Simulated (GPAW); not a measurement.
# PbO2 (Fm-3m) in GPAW: settings compared

One crystal, PbO2, is run at these levels: LDA, PBEsol; tasks: band structure, equation of state.

All numbers are computed with GPAW 26.7.0; they aren't measurements. Logs are shortened: lines on timing, memory, paths and dates and some standing lists are left out, and cuts for length are marked. The log counts tension as positive stress, the text compression.

**1. The structure**

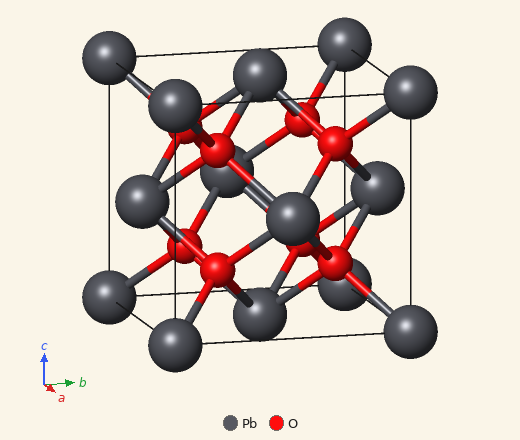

The structure, seen slightly off an axis (lead dark grey, oxygen red).

The cell comes from a database or a generator and needn't be the stable form of this composition.

**2. Band structure, LDA**

Input file run.py:

```python
from ase import Atoms
from ase.dft.bandgap import bandgap
from ase.io import write
from ase.units import GPa
from gpaw import GPAW, PW

atoms = Atoms(['Pb', 'O', 'O'],
              cell=[[0.0, 2.701992, 2.701992],
                    [2.701992, 0.0, 2.701992],
                    [2.701992, 2.701992, 0.0]],
              scaled_positions=[[0.0, 0.0, 0.0],
                                [0.75, 0.75, 0.75],
                                [0.25, 0.25, 0.25]],
              pbc=True)

calc = GPAW(mode=PW(800),
            xc='LDA',
            kpts={'size': (9, 9, 9), 'gamma': True},
            occupations={'name': 'fermi-dirac', 'width': 0.05},
            nbands=24,
            convergence={'density': 1e-05, 'energy': 1e-05},
            maxiter=150,
            txt='gpaw.txt')
atoms.calc = calc
energy = atoms.get_potential_energy()
forces = atoms.get_forces()
stress = atoms.get_stress()
calc.write('gs.gpw')
write('result.traj', atoms)
print(f'Energy: {energy:.6f} eV')
print('Forces (eV/A):')
print(forces.round(4))
print('Stress (GPa):', (stress / GPa).round(3))
print('Fermi level:', round(calc.get_fermi_level(), 4), 'eV')
print(f'Gap: {bandgap(calc)[0]:.4f} eV, direct: {bandgap(calc, direct=True)[0]:.4f} eV')

path = atoms.cell.bandpath('GXWKGLUWLK,UX', npoints=60, eps=1e-4)
bs_calc = calc.fixed_density(kpts=path, symmetry='off', nbands=35,
                             convergence={'bands': 'CBM+6.0', 'eigenstates': 1e-6}, txt='bands.txt')
bs = bs_calc.band_structure()
bs.write('bs.json')
print(f'Gap on the path: {bandgap(bs_calc)[0]:.4f} eV')
```

Potentials or basis: the program's PAW data sets (release 1.2.1) made for this functional, pw.

Started as:

```
$ OMP_NUM_THREADS=1 python run.py
```

gpaw.txt:

```text
__  _  _
 | _ |_)|_||  |
 |__||  | ||/\| - 26.7.0

Input parameters:
  mode=PW(ecut=800.0),
  convergence={'density': 1e-05, 'energy': 1e-05},
  kpts=MonkhorstPack(size=(9, 9, 9), gamma=True),
  maxiter=150,
  nbands=24,
  occupations=Occupations(name='fermi-dirac', width=0.05),
  xc=XC(name='LDA')

Diagonalizing LCAO Hamiltonian
Converting LCAO to pw mode

                    O

           O

       Pb

Atoms  # Å, Bohr magnetons
|   | symbol |        x |        y |        z |    initial magnetic moments |
|---|--------|----------|----------|----------|-----------------------------|
| 0 |     Pb | 0.000000 | 0.000000 | 0.000000 | ( 0.0000,  0.0000,  0.0000) |
| 1 |      O | 4.052988 | 4.052988 | 4.052988 | ( 0.0000,  0.0000,  0.0000) |
| 2 |      O | 1.350996 | 1.350996 | 1.350996 | ( 0.0000,  0.0000,  0.0000) |

Unit cell  # Å
| periodic |        x |        y |        z |  lengths |    angles |
|----------|----------|----------|----------|----------|-----------|
|      yes | 0.000000 | 2.701992 | 2.701992 | 3.821194 | 60.000000 |
|      yes | 2.701992 | 0.000000 | 2.701992 | 3.821194 | 60.000000 |
|      yes | 2.701992 | 2.701992 | 0.000000 | 3.821194 | 60.000000 |

Number of symmetries: 48
Symmetry operations  # r_c * U_cc + t_c -> r_c
|    | kind |            matrix            |
|----|------|------------------------------|
|  0 |  σ   |  1, 0, 0,  1, 0,-1,  1,-1, 0 |
|  1 |  C2  |  1, 0, 0,  1,-1, 0,  1, 0,-1 |
|  2 |  E   |  1, 0, 0,  0, 1, 0,  0, 0, 1 |
|  3 |  σ   |  1, 0, 0,  0, 0, 1,  0, 1, 0 |
|  4 |  C4  |  1, 0,-1,  1, 0, 0,  1,-1, 0 |
|  5 |  S6  |  1, 0,-1,  1,-1, 0,  1, 0, 0 |
|  6 |  σ   |  1, 0,-1,  0, 1,-1,  0, 0,-1 |
|  7 |  C3  |  1, 0,-1,  0, 0,-1,  0, 1,-1 |
|  8 |  S6  |  1,-1, 0,  1, 0, 0,  1, 0,-1 |
|  9 |  C4  |  1,-1, 0,  1, 0,-1,  1, 0, 0 |
| 10 |  C3  |  1,-1, 0,  0,-1, 1,  0,-1, 0 |
| 11 |  σ   |  1,-1, 0,  0,-1, 0,  0,-1, 1 |
| 12 |  σ   |  0, 1, 0,  1, 0, 0,  0, 0, 1 |
| 13 |  C4  |  0, 1, 0,  0, 1,-1, -1, 1, 0 |
| 14 |  C3  |  0, 1, 0,  0, 0, 1,  1, 0, 0 |
| 15 |  S6  |  0, 1, 0, -1, 1, 0,  0, 1,-1 |
| 16 |  C2  |  0, 1,-1,  1, 0,-1,  0, 0,-1 |
| 17 |  σ   |  0, 1,-1,  0, 1, 0, -1, 1, 0 |
| 18 |  S4  |  0, 1,-1,  0, 0,-1,  1, 0,-1 |
| 19 |  C4  |  0, 1,-1, -1, 1, 0,  0, 1, 0 |
| 20 |  C3  |  0, 0, 1,  1, 0, 0,  0, 1, 0 |
| 21 |  σ   |  0, 0, 1,  0, 1, 0,  1, 0, 0 |
| 22 |  S6  |  0, 0, 1,  0,-1, 1, -1, 0, 1 |
| 23 |  C4  |  0, 0, 1, -1, 0, 1,  0,-1, 1 |
| 24 |  S4  |  0, 0,-1,  1, 0,-1,  0, 1,-1 |
| 25 |  C3  |  0, 0,-1,  0, 1,-1,  1, 0,-1 |
| 26 |  C2  |  0, 0,-1,  0,-1, 0, -1, 0, 0 |
| 27 |  S6  |  0, 0,-1, -1, 0, 0,  0,-1, 0 |
| 28 |  S4  |  0,-1, 1,  1,-1, 0,  0,-1, 0 |
| 29 |  C4  |  0,-1, 1,  0, 0, 1, -1, 0, 1 |
| 30 |  C2  |  0,-1, 1,  0,-1, 0,  1,-1, 0 |
| 31 |  σ   |  0,-1, 1, -1, 0, 1,  0, 0, 1 |
| 32 |  C3  |  0,-1, 0,  1,-1, 0,  0,-1, 1 |
| 33 |  S6  |  0,-1, 0,  0, 0,-1, -1, 0, 0 |
| 34 |  S4  |  0,-1, 0,  0,-1, 1,  1,-1, 0 |
| 35 |  C2  |  0,-1, 0, -1, 0, 0,  0, 0,-1 |
| 36 |  C2  | -1, 1, 0,  0, 1, 0,  0, 1,-1 |
| 37 |  S6  | -1, 1, 0,  0, 1,-1,  0, 1, 0 |
| 38 |  S4  | -1, 1, 0, -1, 0, 1, -1, 0, 0 |
| 39 |  C3  | -1, 1, 0, -1, 0, 0, -1, 0, 1 |
| 40 |  S6  | -1, 0, 1,  0, 0, 1,  0,-1, 1 |
| 41 |  C2  | -1, 0, 1,  0,-1, 1,  0, 0, 1 |
| 42 |  C3  | -1, 0, 1, -1, 1, 0, -1, 0, 0 |
| 43 |  S4  | -1, 0, 1, -1, 0, 0, -1, 1, 0 |
| 44 |  C2  | -1, 0, 0,  0, 0,-1,  0,-1, 0 |
| 45 |  i   | -1, 0, 0,  0,-1, 0,  0, 0,-1 |
| 46 |  σ   | -1, 0, 0, -1, 1, 0, -1, 0, 1 |
| 47 |  C2  | -1, 0, 0, -1, 0, 1, -1, 1, 0 |

BZ-sampling:
  Number of BZ points: 729
  Number of IBZ points: 35

  Monkhorst-Pack size: [9, 9, 9]
  Monkhorst-Pack shift: [0, 0, 0]

K-points  # in reciprocal-cell coordinates
|     |                                coordinates |     weight |
|-----|--------------------------------------------|------------|
|   0 | (  0.00000000,   0.00000000,   0.00000000) | 0.00137174 |
|   1 | (  0.11111111,   0.11111111,   0.00000000) | 0.00823045 |
|   2 | (  0.11111111,   0.11111111,   0.11111111) | 0.01097394 |
|   3 | (  0.22222222,   0.11111111,   0.11111111) | 0.01646091 |
|   4 | (  0.22222222,   0.22222222,   0.00000000) | 0.00823045 |
|   5 | (  0.22222222,   0.22222222,   0.11111111) | 0.03292181 |
|   6 | (  0.22222222,   0.22222222,   0.22222222) | 0.01097394 |
|   7 | (  0.33333333,   0.22222222,   0.11111111) | 0.03292181 |
|   8 | (  0.33333333,   0.22222222,   0.22222222) | 0.03292181 |
|   9 | (  0.33333333,   0.33333333,  -0.33333333) | 0.01646091 |
| ... |                                            |            |
|  34 | (  0.44444444,   0.44444444,   0.44444444) | 0.01097394 |

Plane wave coefficients: 2085
Cutoff: 800.0 eV

Spin-components: 1 (collinear spins)
Bands:           24
Projectors:      16
Spin-degeneracy: 2
Datatype:        complex128

Parallelization:
  kpt:    1
  domain: 1
  band:   1

Density:
  Valence electrons: 26.0
  Components: 1
  Grid points: [25 25 25]
  Charge: 0.0  # |e|

Potential:
  Grid points: [25 25 25]

species:
  Pb:
    name:    Lead
    Z:       82.0
    valence: 14
    core:    68
    charge:  0.0  # [|e|]
    compensation charges:
      type: gauss
      rc: 0.38  # [Å]
      lmax: 2
    cutoffs:
      filter: 2.36  # [Å]
      core: 2.43  # [Å]
    projectors
    | kind |    occ | energy [eV] | rcut [Å] |
    |------|--------|-------------|----------|
    |   6s |  2.000 |     -12.249 |    1.259 |
    |   6p |  2.000 |      -3.713 |    1.275 |
    |   5d | 10.000 |     -21.326 |    1.217 |
    |    s |        |      14.962 |    1.259 |
    |    p |        |      23.498 |    1.275 |
    |    d |        |       5.885 |    1.217 |

    Using partial waves for Pb as LCAO basis

  O:
    name:    Oxygen
    Z:       8.0
    valence: 6
    core:    2
    charge:  0.0  # [|e|]
    compensation charges:
      type: gauss
      rc: 0.21  # [Å]
      lmax: 2
    cutoffs:
      filter: 1.17  # [Å]
      core: 0.83  # [Å]
    projectors
    | kind |    occ | energy [eV] | rcut [Å] |
    |------|--------|-------------|----------|
    |   2s |  2.000 |     -23.752 |    0.688 |
    |   2p |  4.000 |      -9.195 |    0.598 |
    |    s |        |       3.459 |    0.688 |
    |    p |        |      18.016 |    0.598 |
    |    d |        |       0.000 |    0.619 |

    Using partial waves for O as LCAO basis

Reference energy: -571026.749767  # eV

eigensolver:
  PPCG
  Converge bands: occupied
  niter=2

density mixing:
  MSR1-Mixer
  Pratt-step length: 0.05
  Maximum mixing coefficient: 0.75
  Old densities: 10
  SVD Regularization: 0.005
  Good broyden scale: 1.0
  Trust region scale: 1.0
  Backstep threshold: 4.0
  History deletion threshold: 6.0
  Fourier metric: weight=20.0, sigma=0.015

occupation numbers:
  Fermi-Dirac:
    width: 0.0500  # eV

poisson solver:
  ecut: 6400.0  # eV

xc functional:
  name: None

convergence criteria:
- Maximum integral of absolute [dens]ity change: 1e-05 electrons / valence electron
- Maximum [total energy] change in last 3 cyles: 1e-05 eV / valence electron
- Maximum integral of absolute [eigenst]ate change: 4e-08 eV^2 / valence electron
maximum number of iterations: 150

SCF iterations
|iter     | |      energy | eigst |  dens |
|---------|-|-------------|-------|-------|
|iter:   1| |  -21.270211 | +0.12 |       |
|iter:   2| |  -20.566791 | -1.63 | -0.91 |
|iter:   3| |  -18.856392 | -0.93 | -0.97 |
|iter:   4| |  -18.833828 | -3.32 | -1.54 |
|iter:   5| |  -18.828656 | -3.63 | -1.83 |
|iter:   6| |  -18.828719 | -5.08 | -3.03 |
|iter:   7| |  -18.828736c| -5.79 | -3.42 |
|iter:   8| |  -18.828736c| -7.51c| -4.30 |
|iter:   9| |  -18.828737c| -7.55c| -5.05c|

Converged in 9 steps
Energy contributions relative to reference atoms: (reference = -571026.749767)

Energy contributions:
  Kinetic:          19.186459
  Coulomb:         -17.642409
  Zero:              0.131745
  External:          0.000000
  Xc:              -20.501617
  Entropy:          -0.005830
  Spinorbit:         0.000000
  ----------------------------
  Free energy:     -18.831652
  Extrapolated:    -18.828737

dipole moment: (-22.165083, -22.165083, -22.165083)  # |e|*Ang

Fermi level: 6.036
Eigenvalues  # (at kpt = [0.000, 0.000, 0.000])
| band index |      eig [eV] | occ [0-2] |
|------------|---------------|-----------|
|          0 |       -12.229 |     2.000 |
|        ... |               |           |
|          6 |        -9.265 |     2.000 |
|          7 |         3.334 |     2.000 |
|          8 |         4.064 |     2.000 |
|          9 |         4.064 |     2.000 |
|         10 |         4.064 |     2.000 |
|         11 |         4.811 |     2.000 |
[... 8 lines left out ...]
|         20 |        25.963 |     0.000 |
|         21 |        25.963 |     0.000 |
|        ... |               |           |
|         23 |        27.559 |     0.000 |

No gap
No difference between direct/indirect transitions

Forces  # eV/Ang
|        x |        y |        z |
|----------|----------|----------|
| -0.00000 |  0.00000 | -0.00000 |  # Pb   0
|  0.00000 | -0.00000 |  0.00000 |  # O    1
|  0.00000 |  0.00000 |  0.00000 |  # O    2

Stress tensor  # eV/Ang^3
|         x |         y |         z |
|-----------|-----------|-----------|
|  0.071371 | -0.000000 | -0.000000 |
| -0.000000 |  0.071371 | -0.000000 |
| -0.000000 | -0.000000 |  0.071371 |

# Writing to gs.gpw (mode='')
```

It took 51 s on 1 thread of Arm Neoverse V2, shared host; peak memory 0.31 GiB.

What came out:

```yaml
Free_energy: -18.8317 eV
Pressure: -11.4 GPa
Band_gap_along_the_path: none (metal or under the smearing width)
```

Levels at the corners of the path, in eV from the Fermi level:
```
point  band 9  band 10  band 11  band 12  band 13  band 14  band 15
    Γ   -1.97    -1.97    -1.97    -1.22    -1.22    -1.22     6.73
    X   -4.54    -4.54    -0.24    -0.13    -0.13     1.59     6.04
    W   -4.85    -2.60    -2.60    -0.39     0.02     2.19     8.35
    K   -4.27    -4.09    -1.31    -0.49    -0.23     2.09     7.39
    Γ   -1.97    -1.97    -1.97    -1.22    -1.22    -1.22     6.73
    L   -3.34    -2.81    -2.81    -1.42    -1.42     2.55     6.92
    U   -4.27    -4.09    -1.31    -0.49    -0.23     2.09     7.39
    W   -4.85    -2.60    -2.60    -0.39     0.02     2.19     8.35
    L   -3.34    -2.81    -2.81    -1.42    -1.42     2.55     6.92
    K   -4.27    -4.09    -1.31    -0.49    -0.23     2.09     7.39
    U   -4.27    -4.09    -1.31    -0.49    -0.23     2.09     7.39
    X   -4.54    -4.54    -0.24    -0.13    -0.13     1.59     6.04
```

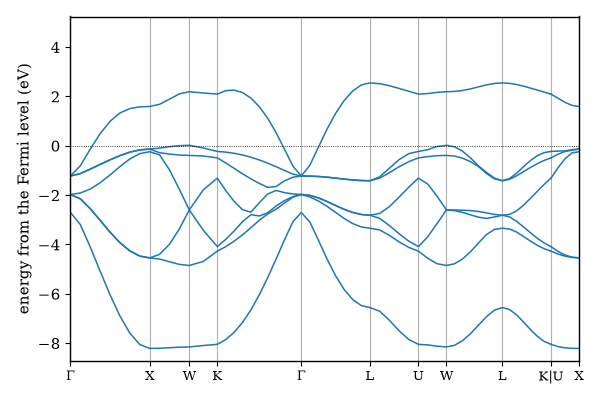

Bands along the path. Deeper bands lie below the picture.

Caveat: spin-orbit coupling is left out, which moves the levels of the heavy elements.

**3. Equation of state, LDA**

Input file run.py:

```python
from ase import Atoms
from ase.eos import EquationOfState
from ase.io import Trajectory
from ase.units import GPa
from gpaw import GPAW, PW

atoms = Atoms(['Pb', 'O', 'O'],
              cell=[[0.0, 2.701992, 2.701992],
                    [2.701992, 0.0, 2.701992],
                    [2.701992, 2.701992, 0.0]],
              scaled_positions=[[0.0, 0.0, 0.0],
                                [0.75, 0.75, 0.75],
                                [0.25, 0.25, 0.25]],
              pbc=True)

traj = Trajectory('eos.traj', 'w')
volumes, energies = [], []
for x in [0.94, 0.96, 0.98, 1.0, 1.02, 1.04, 1.06]:
    a = atoms.copy()
    a.set_cell(atoms.cell * x**(1 / 3), scale_atoms=True)
    calc = GPAW(mode=PW(800),
                xc='LDA',
                kpts={'size': (9, 9, 9), 'gamma': True},
                occupations={'name': 'fermi-dirac', 'width': 0.05},
                nbands=24,
                convergence={'density': 1e-05, 'energy': 1e-05},
                maxiter=150,
                txt=f'eos-{x:.2f}.txt')
    a.calc = calc
    energies.append(a.get_potential_energy(force_consistent=True))
    volumes.append(a.get_volume())
    p = -a.get_stress()[:3].mean() / GPa
    calc.write(f'eos-{x:.2f}.gpw')
    traj.write(a)
    print(f'{x:.2f} {volumes[-1]:10.4f} A^3 {energies[-1]:14.6f} eV {p:9.3f} GPa', flush=True)

v0, e0, B = EquationOfState(volumes, energies, eos='birchmurnaghan').fit()
print(f'V0 = {v0:.4f} A^3, E0 = {e0:.6f} eV, B0 = {B / GPa:.2f} GPa')
```

Potentials or basis: the program's PAW data sets (release 1.2.1) made for this functional, pw.

Started as:

```
$ OMP_NUM_THREADS=1 python run.py
```

Wall time 3.2 min (1 thread of Arm Neoverse V2, shared host); peak memory 0.26 GiB.

Results (log left out):

```
Equilibrium volume : 12.15 Å³/atom (rough: see the caveat)
Bulk modulus       : 174 GPa (rough)
```

Energy against volume, from the lowest point:
```csv
volume (Å³/atom),energy (meV/atom)
12.362,0.00
12.625,7.42
12.888,19.66
13.151,36.24
13.414,56.54
13.677,80.12
13.940,106.56
```

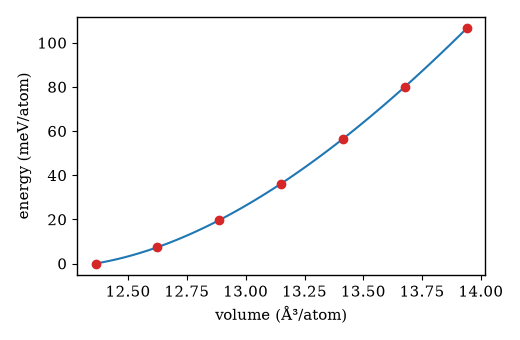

Energy against volume with the fitted curve.

Caveat: the fit and the pressures disagree, or the minimum lies at the end of the range.

**4. Band structure, PBEsol**

Input file run.py:

```python
from ase import Atoms
from ase.dft.bandgap import bandgap
from ase.io import write
from ase.units import GPa
from gpaw import GPAW, PW, setup_paths

setup_paths.insert(0, '.')

atoms = Atoms(['Pb', 'O', 'O'],
              cell=[[0.0, 2.701992, 2.701992],
                    [2.701992, 0.0, 2.701992],
                    [2.701992, 2.701992, 0.0]],
              scaled_positions=[[0.0, 0.0, 0.0],
                                [0.75, 0.75, 0.75],
                                [0.25, 0.25, 0.25]],
              pbc=True)

calc = GPAW(mode=PW(800),
            xc='PBEsol',
            kpts={'size': (9, 9, 9), 'gamma': True},
            occupations={'name': 'fermi-dirac', 'width': 0.05},
            nbands=24,
            convergence={'density': 1e-05, 'energy': 1e-05},
            maxiter=150,
            txt='gpaw.txt')
atoms.calc = calc
energy = atoms.get_potential_energy()
forces = atoms.get_forces()
stress = atoms.get_stress()
calc.write('gs.gpw')
write('result.traj', atoms)
print(f'Energy: {energy:.6f} eV')
print('Forces (eV/A):')
print(forces.round(4))
print('Stress (GPa):', (stress / GPa).round(3))
print('Fermi level:', round(calc.get_fermi_level(), 4), 'eV')
print(f'Gap: {bandgap(calc)[0]:.4f} eV, direct: {bandgap(calc, direct=True)[0]:.4f} eV')

path = atoms.cell.bandpath('GXWKGLUWLK,UX', npoints=60, eps=1e-4)
bs_calc = calc.fixed_density(kpts=path, symmetry='off', nbands=35,
                             convergence={'bands': 'CBM+6.0', 'eigenstates': 1e-6}, txt='bands.txt')
bs = bs_calc.band_structure()
bs.write('bs.json')
print(f'Gap on the path: {bandgap(bs_calc)[0]:.4f} eV')
```

Potentials or basis: PAW data sets generated in the run's folder for this functional, pw.

Started as:

```
$ gpaw-setup -f PBEsol O Pb
$ OMP_NUM_THREADS=1 python run.py
```

Run time: 53 s. Hardware: 1 thread of Arm Neoverse V2, shared host; peak memory 0.31 GiB.

It converged, with:

- Free energy: -17.5363 eV
- Pressure: -7.1 GPa
- Band gap along the path: none (metal or under the smearing width)

Levels at the corners of the path, in eV from the Fermi level:
```tsv
point	band 9	band 10	band 11	band 12	band 13	band 14	band 15
Γ	-1.98	-1.98	-1.98	-1.22	-1.22	-1.22	6.82
X	-4.53	-4.53	-0.24	-0.13	-0.13	1.67	6.06
W	-4.84	-2.60	-2.60	-0.39	0.02	2.26	8.40
K	-4.26	-4.08	-1.31	-0.49	-0.23	2.16	7.43
Γ	-1.98	-1.98	-1.98	-1.22	-1.22	-1.22	6.82
L	-3.34	-2.81	-2.81	-1.42	-1.42	2.60	7.00
U	-4.26	-4.08	-1.31	-0.49	-0.23	2.16	7.43
W	-4.84	-2.60	-2.60	-0.39	0.02	2.26	8.40
L	-3.34	-2.81	-2.81	-1.42	-1.42	2.60	7.00
K	-4.26	-4.08	-1.31	-0.49	-0.23	2.16	7.43
U	-4.26	-4.08	-1.31	-0.49	-0.23	2.16	7.43
X	-4.53	-4.53	-0.24	-0.13	-0.13	1.67	6.06
```

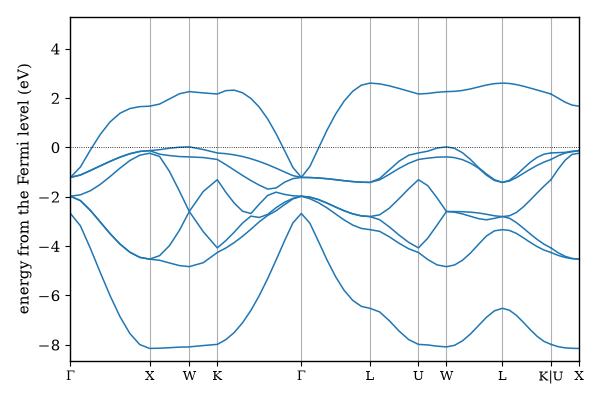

Bands along the path. Deeper bands lie below the picture.

Caveat: spin-orbit coupling is left out, which moves the levels of the heavy elements.

**5. For comparison**

An earlier run on the cell as given: functional PBEsol; potentials or basis PAW data sets generated in the run's folder for this functional; cutoff 800 eV; basis pw; k mesh 9 × 9 × 9; occupations fermi-dirac, width 0.05 eV; no spin polarisation.

* Pressure: -7.1 GPa
* Band gap on the k mesh: none (metal or under the smearing width)

**6. Overview**

```tsv
task	level	potentials or basis	band path	band points	pressure (GPa)
band structure	LDA	the program's PAW data sets (release 1.2.1) made for this functional, pw	GXWKGLUWLK,UX	60	-11.4
equation of state	LDA	the program's PAW data sets (release 1.2.1) made for this functional, pw	-	-	-
band structure	PBEsol	PAW data sets generated in the run's folder for this functional, pw	GXWKGLUWLK,UX	60	-7.1
single point	PBEsol	PAW data sets generated in the run's folder for this functional, pw	-	-	-7.1
```

Alike in all rows: no spin polarisation; cell as given; k mesh 9 × 9 × 9; cutoff (eV) 800; smearing fermi-dirac 0.05 eV.

Caveats: spin-orbit coupling is left out, which moves the levels of the heavy elements (some runs); the fit and the pressures disagree, or the minimum lies at the end of the range (some runs).

Absolute energies hang on the potentials; compare differences alone.
